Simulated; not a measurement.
# Run report: TaN, single-point calculation

System: TaN (slab, 14 atoms in the cell).
Method: DFT PBE, scalar-relativistic, plane waves, PAW, no spin polarisation.

The structure derives from an entry of the Crystallography Open Database. It belongs to a series of runs on one base structure; here: field: 0.1. Figures and captions count atoms from 1; the log counts them from 0 in places.

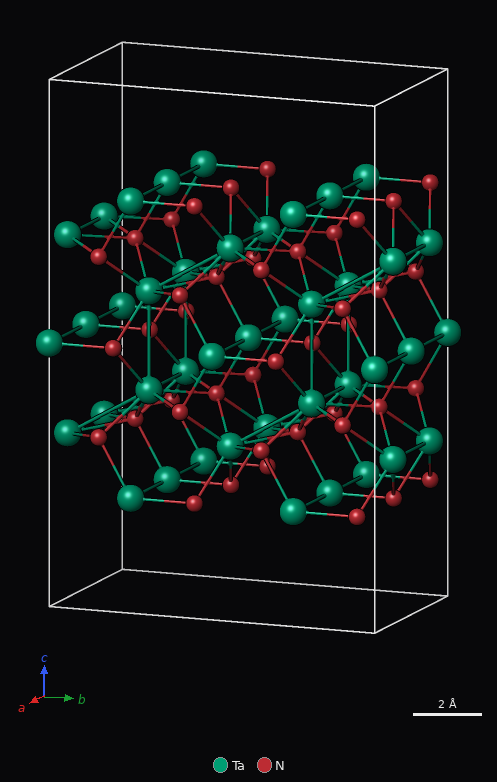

Figure 1. The structure as given in the input (ball-and-stick view of the 2 × 2 repeat of the cell, with the vacuum cut short, seen slightly off an axis). An atom can appear more than once, as a periodic image.

Results in brief

```tsv
quantity	value
outcome	converged
electrons treated	126
free energy	−72223.2804 eV
Fermi energy	6.044 eV
gap on the k-point mesh	none (metallic)
largest force (length of the vector)	2.410 eV/Å
hardware	1 thread of Intel Xeon (Sapphire Rapids), 192 GiB of memory available, shared host
wall time	2.2 min
peak memory	0.84 GiB
```

Notes

Spin–orbit coupling is left out, which matters for Ta.

The input
```yaml
crystal:
  lattice:
    - [2.9226469588, 0.0, 0.0]
    - [0.0, 5.2258908357, 0.0]
    - [0.0, 0.0, 24.0515084423]
  atoms:
    - { symbol: Ta, position: [0.0, 0.5, 0.3118307535] }
    - { symbol: "N", position: [0.0, 0.8924947651, 0.3118307535] }
    - { symbol: Ta, position: [0.5, 0.0, 0.3745538357] }
    - { symbol: "N", position: [0.0, 0.3037526175, 0.3856861977] }
    - { symbol: "N", position: [0.0, 0.8037526175, 0.4261445558] }
    - { symbol: Ta, position: [0.5, 0.5, 0.4372769178] }
    - { symbol: Ta, position: [0.0, 0.0, 0.5] }
    - { symbol: "N", position: [0.0, 0.3924947651, 0.5] }
    - { symbol: Ta, position: [0.5, 0.5, 0.5627230822] }
    - { symbol: "N", position: [0.0, 0.8037526175, 0.5738554442] }
    - { symbol: "N", position: [0.0, 0.3037526175, 0.6143138023] }
    - { symbol: Ta, position: [0.5, 0.0, 0.6254461643] }
    - { symbol: Ta, position: [0.0, 0.5, 0.6881692465] }
    - { symbol: "N", position: [0.0, 0.8924947651, 0.6881692465] }
basis:
  ecutwfc: 420
kpoints:
  mp_grid: { grid: [12, 7, 1] }
hamiltonian:
  xc: pbe
scf:
  occupations: { method: gaussian, width: 0.1 }
  max_iter: 68
output:
  forces: true
  stress: true
  eigenvalues: true
efield:
  axis: 3
  dipole_correction: true
  ramp_width: 0.04
  amplitude: 0.1
```

Run as:
```bash
dft run input.yaml --threads 1 --pin off --max-ram 2560MiB --backend cpu --events-out ev --progress --plain --runs-dir out
```

Log
```
Engine: dft, x86_64-unknown-linux-gnu
Pseudopotentials: kind: paw
Pseudopotential: Ta, paw, valence charge 13, recommended cutoff 420 eV (normal), Ta.paw
Pseudopotential: N, paw, valence charge 5, recommended cutoff 420 eV (normal), N.paw
Functional definition: PBE
  parameter kappa = 0.804
  parameter beta = 0.06672455060314922
  exchange = pbe_x(kappa = kappa, mu = beta*pi^2/3)
  correlation = pbe_c(beta = beta)
Crystal: 14 atoms, lattice volume = 367.349 Å³
Basis set: ecut = 420 eV, 7089 PW (Γ), exchange–correlation on 40×72×324 points (8 copies of the dense FFT grid, shifted against one another)
Bands: 77, of which v1, the nominal top of the filled ones, is band 63 counted from 1 (62 counted from 0)
Symmetry: 2 space group operations
k-points: 28 of 84 (time reversal used)
Non-local potential: Ta, projectors of the file, l = 0: 3, l = 1: 2, l = 2: 2, l = 3: 1
Non-local potential: N, projectors of the file, l = 0: 2, l = 1: 2, l = 2: 1
PAW form: soft (Blöchl's): semilocal exchange-correlation on the pseudo side does not see the compensation charge
PAW one-centre angular grid: Ta, 590 points (default); XC on 64 Gauss nodes
PAW one-centre angular grid: N, 110 points (default); XC on 64 Gauss nodes
Initial density: superposition of atomic densities (neutral atoms: chi_scale 0, normalization atom, screened)
Initial wavefunctions: pseudopotential atomic-orbital guess
Functional: x = pbe(κ = 0.804, μ = 0.2195149727645171), c = pbe(β = 0.06672455060314922)
SCF iter   1: F=—  HF=-72240.328674 eV  |F-HF|=—  |Δ(HF+E_count)|=         —  Δρ=1.15e-1  dr2=7.50e1  ethr=3.10e-3  p=0.101 e·Å  D=4.96e-2 V/Å  ΔV_dip=-1.19 eV  dr2_dipole=6.97e-4  V_vac-E_F(+/−)=6.68/5.64 eV  ⟨swp⟩=9.1  Hψ=10978  notcnv=0
efield: sawtooth ramp at fractional position 0.9800 (placed from the atoms, in the widest stretch of the axis that holds none; the zero of the levels goes with the place), width 0.0400; the density the first Hamiltonian is built on has a dipole p = 0.101 e·Å; the dipole correction subtracts the counter field D = 4.96e-2 V/Å, which shifts the + side's vacuum level by -1.19 eV against the − side's; the planar-averaged density in the ramp window peaks in size at 1.0e-5 e/Å³
preconditioner: auto → LDOS  [metal: Δε(μ)=0.075 eV  Ē_g=10.342 eV  σ=0.100 eV  W_gap=0.40  n_scr=56 (ndim 8)  ℏωp=16.2 eV  f_vac=0.476  D(μ)=2.30/eV (n_scr^D=8)  β→1.0]
SCF iter   2: F=—  HF=-72272.300487 eV  |F-HF|=—  |Δ(HF+E_count)|=    3.20e1  Δρ=2.25e-1  dr2=3.08e2  ethr=3.10e-3  p=0.105 e·Å  D=5.18e-2 V/Å  ΔV_dip=-1.24 eV  dr2_dipole=4.01e-3  V_vac-E_F(+/−)=1.86/0.86 eV  ⟨swp⟩=9.1  Hψ=7791  notcnv=0  defer=195  recentre
SCF iter   3: F=—  HF=-72224.622466 eV  |F-HF|=—  |Δ(HF+E_count)|=    4.77e1  Δρ=2.86e-2  dr2=8.86e0  ethr=3.10e-3  p=0.103 e·Å  D=5.09e-2 V/Å  ΔV_dip=-1.22 eV  dr2_dipole=1.97e-4  V_vac-E_F(+/−)=5.49/4.48 eV  ⟨swp⟩=5.5  Hψ=6482  notcnv=0  defer=191
SCF iter   4: F=—  HF=-72223.436942 eV  |F-HF|=—  |Δ(HF+E_count)|=    1.19e0  Δρ=1.23e-2  dr2=1.14e0  ethr=3.10e-3  p=0.107 e·Å  D=5.29e-2 V/Å  ΔV_dip=-1.27 eV  dr2_dipole=6.76e-4  V_vac-E_F(+/−)=4.88/3.92 eV  ⟨swp⟩=3.2  Hψ=3132  notcnv=0  defer=203
SCF iter   5: F=—  HF=-72223.265896 eV  |F-HF|=—  |Δ(HF+E_count)|=   1.71e-1  Δρ=3.05e-3  dr2=3.79e-2  ethr=9.03e-4  p=0.109 e·Å  D=5.38e-2 V/Å  ΔV_dip=-1.29 eV  dr2_dipole=3.19e-5  V_vac-E_F(+/−)=4.56/3.61 eV  ⟨swp⟩=3.4  Hψ=3257  notcnv=0  defer=201
SCF iter   6: F=—  HF=-72223.278094 eV  |F-HF|=—  |Δ(HF+E_count)|=   1.22e-2  Δρ=1.80e-3  dr2=1.98e-2  ethr=3.01e-5  p=0.110 e·Å  D=5.42e-2 V/Å  ΔV_dip=-1.30 eV  dr2_dipole=6.15e-5  V_vac-E_F(+/−)=4.48/3.54 eV  ⟨swp⟩=3.7  Hψ=4744  notcnv=0  defer=192
SCF iter   7: F=—  HF=-72223.278600 eV  |F-HF|=—  |Δ(HF+E_count)|=   5.06e-4  Δρ=9.43e-4  dr2=3.31e-3  ethr=1.57e-5  p=0.110 e·Å  D=5.42e-2 V/Å  ΔV_dip=-1.30 eV  dr2_dipole=6.25e-5  V_vac-E_F(+/−)=4.47/3.54 eV  ⟨swp⟩=2.1  Hψ=2980  notcnv=0  defer=188
SCF iter   8: F=—  HF=-72223.279789 eV  |F-HF|=—  |Δ(HF+E_count)|=   1.19e-3  Δρ=5.44e-4  dr2=1.53e-3  ethr=2.63e-6  p=0.110 e·Å  D=5.42e-2 V/Å  ΔV_dip=-1.30 eV  dr2_dipole=3.20e-5  V_vac-E_F(+/−)=4.45/3.52 eV  ⟨swp⟩=2.4  Hψ=3163  notcnv=0  defer=188
SCF iter   9: F=—  HF=-72223.280054 eV  |F-HF|=—  |Δ(HF+E_count)|=   2.65e-4  Δρ=1.86e-4  dr2=1.49e-4  ethr=1.21e-6  p=0.110 e·Å  D=5.42e-2 V/Å  ΔV_dip=-1.30 eV  dr2_dipole=1.09e-5  V_vac-E_F(+/−)=4.43/3.50 eV  ⟨swp⟩=2.0  Hψ=2977  notcnv=0  defer=188
SCF iter  10: F=—  HF=-72223.280139 eV  |F-HF|=—  |Δ(HF+E_count)|=   8.53e-5  Δρ=7.18e-5  dr2=2.22e-5  ethr=1.19e-7  p=0.110 e·Å  D=5.42e-2 V/Å  ΔV_dip=-1.30 eV  dr2_dipole=1.69e-6  V_vac-E_F(+/−)=4.42/3.49 eV  ⟨swp⟩=2.9  Hψ=3513  notcnv=0  defer=188
SCF iter  11: F=—  HF=-72223.280417 eV  |F-HF|=—  |Δ(HF+E_count)|=   2.78e-4  Δρ=3.38e-5  dr2=6.13e-6  ethr=1.77e-8  p=0.110 e·Å  D=5.42e-2 V/Å  ΔV_dip=-1.30 eV  dr2_dipole=7.93e-8  V_vac-E_F(+/−)=4.42/3.48 eV  ⟨swp⟩=2.4  Hψ=3243  notcnv=0  defer=188
SCF iter  12: F=—  HF=-72223.280421 eV  |F-HF|=—  |Δ(HF+E_count)|=   3.44e-6  Δρ=1.89e-5  dr2=1.77e-6  ethr=4.87e-9  p=0.110 e·Å  D=5.42e-2 V/Å  ΔV_dip=-1.30 eV  dr2_dipole=2.51e-9  V_vac-E_F(+/−)=4.41/3.48 eV  ⟨swp⟩=2.2  Hψ=2970  notcnv=0  defer=188
SCF iter  13: F=—  HF=-72223.280422 eV  |F-HF|=—  |Δ(HF+E_count)|=   7.50e-7  Δρ=6.85e-6  dr2=3.00e-7  ethr=1.40e-9  p=0.110 e·Å  D=5.42e-2 V/Å  ΔV_dip=-1.30 eV  dr2_dipole=2.08e-8  V_vac-E_F(+/−)=4.41/3.48 eV  ⟨swp⟩=2.4  Hψ=3011  notcnv=0  defer=188
SCF iter  14: F=-72223.280422 eV  HF=-72223.280422 eV  |F-HF|=5.67e-8  |Δ(HF+E_count)|=   2.22e-7  Δρ=2.79e-6  dr2=7.71e-8  ethr=7.94e-11  p=0.110 e·Å  D=5.41e-2 V/Å  ΔV_dip=-1.30 eV  dr2_dipole=1.61e-8  V_vac-E_F(+/−)=4.41/3.48 eV  ⟨swp⟩=22.3  Hψ=14452  notcnv=0
SCF 1 converged in 14 iterations: F = -72223.280422 eV  dr2 = 7.71e-8
  greatest PAW one-centre occupation: 1.000 electrons in one spin orbital (limit 2), on the Ta atom at site 6 (counted from 0), in its partial waves of l = 0
```

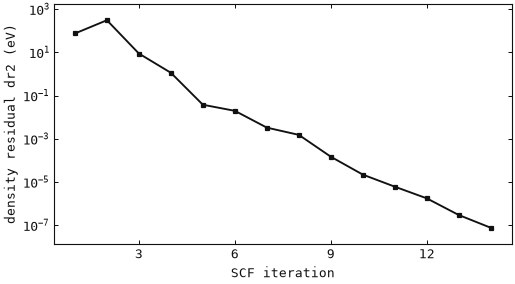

Figure 2. Convergence of the self-consistent field: density residual dr2 against the SCF iteration. The residual comes down, with one marked jump up, by a factor of about 4, at step 2.

```
SCF converged after 14 iterations
Free energy (F): -72223.280422 eV
Harris-Foulkes:  -72223.280422 eV  (|F-HF|=5.67e-8)
Internal energy: -72223.247209 eV  (E = F + TS)
E sigma→0 (E₀):  -72223.263815 eV
Entropy (-TS):   -0.033213 eV (-2.372 meV/atom)
Fermi energy:    6.043942 eV
Dipole field:    D = 0.054270 V/Å  (p = 0.110173 e·Å, saw-weighted, corrected)
Work function:   not extracted (applied field tilts the vacuum); planar V_es + V_field profile in the machine report
Levels:          The Fermi level and band energies are counted from a zero that moves with the ramp; work functions are not
--- Per-component energies (eV) ---
  E_band       = -2135.020738
  E_kinetic    = 3465.139275
  E_local      = -124473.755067  (includes V_loc(G=0)·N_el)
  E_nonlocal   = 419.037885
  E_hartree    = 60668.257125
  E_xc         = -1946.235336
  E_vxc        = -1958.332721  (∫ρ·V_xc dr)
  E_paw        = -59665.995271  (= ΣΔE_a)
  E_vpaw       = -923.629731  (= ΣTr[D̂ρ^β])
  E_aug_tail   = 0.001824  (compensation charges beyond the density's cutoff)
  E_efield     = -0.008028  (sawtooth field / dipole correction)
  E_vefield    = -0.005038  (∫n·V_field dr)
  E_ewald      = 49310.310383
  E_smearing   = -0.033213  (= −TS)
  E_closure    = -0.000000  (closes the sum)
  Σ components = -72223.280422   (vs F -72223.280422, Δ=0.00e0)
--- Forces (eV/Å), atoms counted from 1 ---
  atom   1  Ta     0.00000000     2.03404949     0.46766297
  atom   2  N     -0.00000000    -1.42520778     1.43578959
  atom   3  Ta    -0.00000000    -1.27590543    -2.03581844
  atom   4  N      0.00000000     0.57410230    -0.49296284
  atom   5  N     -0.00000000    -0.04914252     0.52747323
  atom   6  Ta     0.00000000     0.26827518     0.21448797
  atom   7  Ta    -0.00000000    -0.16568995    -0.00141393
  atom   8  N     -0.00000000    -0.08436491     0.00140607
  atom   9  Ta     0.00000000     0.27010719    -0.21792558
  atom  10  N     -0.00000000    -0.05115864    -0.52623083
  atom  11  N      0.00000000     0.58581082     0.50519561
  atom  12  Ta    -0.00000000    -1.27515547     2.04521768
  atom  13  Ta     0.00000000     2.03435108    -0.47022655
  atom  14  N     -0.00000000    -1.44015840    -1.45275770
  max |Σ_I F_I| component: 1.03e-4 eV/Å
--- Stress (GPa, compression-positive) ---
       -1.531947      -0.000000      -0.000000
       -0.000000      -6.906166      -0.014313
       -0.000000      -0.014313      -2.087596
  P = ⅓ Tr σ = -3.5086 GPa (-35.086 kbar)
--- Band table (eV; the first three rows and the last of 28) ---
  k-point 0: bands = ["-62.9696", "-62.9555", "-62.6920", "-62.6881", "-62.5803", "-62.5654", "-62.3658", "-29.7544", "-29.7502", "-29.6999", "-29.4881", "-29.3391", "-29.3254", "-29.2996", "-29.2775", "-29.2392", "-29.2305", "-29.2045", "-29.1966", "-29.0555", "-29.0420", "-29.0084", "-28.9875", "-28.9044", "-28.9001", "-28.5114", "-28.5000", "-28.4480", "-11.4981", "-10.8617", "-9.7090", "-9.2487", "-9.1712", "-7.8554", "-7.8117", "-2.4209", "-2.0458", "-1.0313", "-0.9719", "-0.2401", "-0.0544", "0.3190", "0.7810", "0.8134", "0.9148", "1.5043", "1.5673", "1.8632", "1.8992", "2.0305", "2.2180", "2.4167", "2.4771", "2.8497", "2.9036", "3.2188", "3.2276", "4.1063", "4.2351", "4.2866", "4.3499", "5.0655", "5.8984", "5.9286", "6.0934", "6.2647", "6.5577", "7.3026", "7.3589", "7.6022", "7.9943", "8.1409", "8.4009", "8.5049", "8.5919", "8.8856", "8.9535"]
  k-point 1: bands = ["-62.9695", "-62.9554", "-62.6921", "-62.6881", "-62.5804", "-62.5655", "-62.3658", "-29.7691", "-29.7289", "-29.6958", "-29.4999", "-29.3403", "-29.3298", "-29.3077", "-29.2853", "-29.2296", "-29.2056", "-29.1959", "-29.1920", "-29.0595", "-29.0494", "-29.0249", "-28.9843", "-28.9049", "-28.9006", "-28.5116", "-28.5002", "-28.4483", "-11.4097", "-10.7919", "-9.7362", "-9.3093", "-9.2761", "-7.8322", "-7.8000", "-2.3523", "-1.9671", "-1.1639", "-1.0469", "-0.3066", "-0.1811", "0.3848", "0.7908", "0.8512", "0.9445", "1.3641", "1.6088", "1.7917", "1.8631", "2.0850", "2.2038", "2.3963", "2.4660", "2.9105", "2.9570", "3.1290", "3.2457", "3.9938", "4.1000", "4.1961", "4.2839", "5.0016", "5.5575", "6.0568", "6.1921", "6.7341", "7.0809", "7.4164", "7.5258", "7.6887", "7.8377", "8.1261", "8.1668", "8.5443", "8.6282", "8.9035", "9.0114"]
  k-point 2: bands = ["-62.9691", "-62.9551", "-62.6922", "-62.6883", "-62.5805", "-62.5656", "-62.3659", "-29.7927", "-29.6846", "-29.6812", "-29.5395", "-29.3495", "-29.3224", "-29.3068", "-29.2849", "-29.2276", "-29.1943", "-29.1745", "-29.1690", "-29.0817", "-29.0669", "-29.0391", "-28.9835", "-28.9060", "-28.9017", "-28.5122", "-28.5008", "-28.4489", "-11.1639", "-10.5920", "-9.8996", "-9.5502", "-9.3884", "-7.7821", "-7.7730", "-2.1938", "-1.7475", "-1.4699", "-1.1911", "-0.6349", "-0.0853", "0.1955", "0.7734", "0.9626", "1.0771", "1.0799", "1.6081", "1.7145", "1.9558", "2.0290", "2.1873", "2.3677", "2.6090", "2.8400", "2.8591", "3.2576", "3.3129", "3.7265", "4.0634", "4.1117", "4.1461", "4.6872", "5.0305", "6.2345", "6.3498", "7.4138", "7.5972", "7.7946", "7.9034", "7.9115", "7.9754", "8.2462", "8.4710", "8.6528", "8.6892", "8.9235", "9.0666"]
  k-point 27: bands = ["-62.9270", "-62.9134", "-62.6510", "-62.6471", "-62.5444", "-62.5294", "-62.3285", "-30.0326", "-29.9576", "-29.6926", "-29.6833", "-29.6403", "-29.5320", "-29.4910", "-29.4228", "-29.2812", "-29.2602", "-29.2224", "-29.1674", "-29.1160", "-29.1065", "-29.0690", "-29.0388", "-29.0311", "-29.0273", "-29.0232", "-29.0035", "-28.9916", "-9.9393", "-9.6940", "-9.6487", "-9.4193", "-9.3359", "-7.3237", "-7.3204", "-2.0862", "-1.4318", "-1.2158", "-1.1444", "-1.0395", "-1.0327", "-0.4479", "-0.3912", "-0.3531", "0.1900", "0.3344", "0.8188", "0.8739", "1.2958", "1.3371", "2.0105", "2.1924", "2.8259", "2.8493", "3.3794", "3.7413", "3.7840", "3.7886", "4.0790", "4.4635", "5.1323", "5.8330", "5.8802", "6.7293", "6.8987", "7.5422", "7.5763", "8.0062", "8.3326", "8.4418", "8.5837", "9.2173", "9.4557", "9.5894", "9.6106", "9.7406", "10.1588"]
```

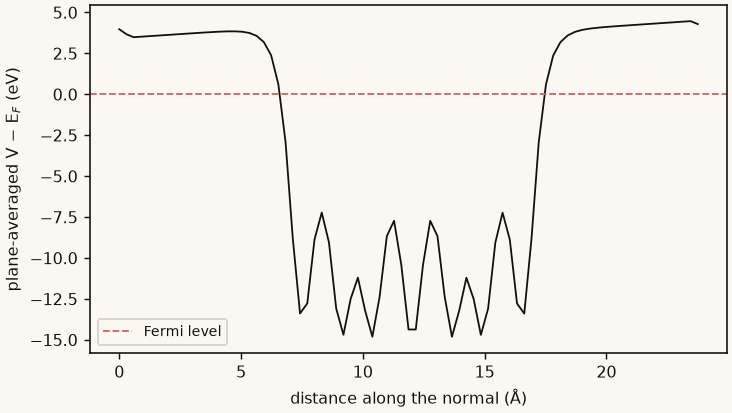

Figure 3. Plane average of the electrostatic potential energy of an electron across the cell, from the Fermi level.

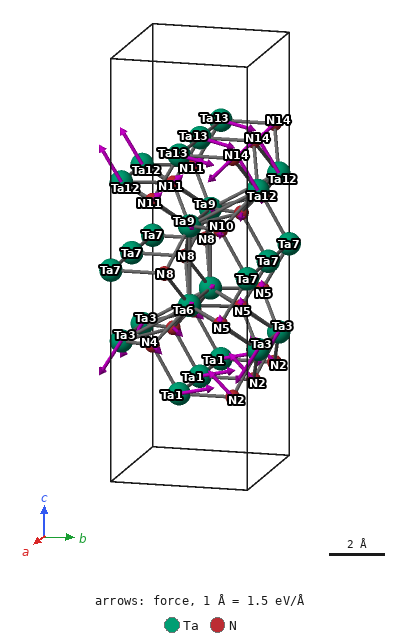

Figure 4. Forces on the atoms as pink arrows (ball-and-stick view of the 2 × 1 repeat of the cell, with the vacuum cut short, seen slightly off an axis; atoms are numbered from 1 in the order of the input); the smallest are left out. The largest act on Ta12 (2.41 eV/Å); Ta3 (2.40 eV/Å); Ta1, Ta13 (2.09 eV/Å); N14 (2.05 eV/Å), among others. The geometry is not a stationary point of this energy.
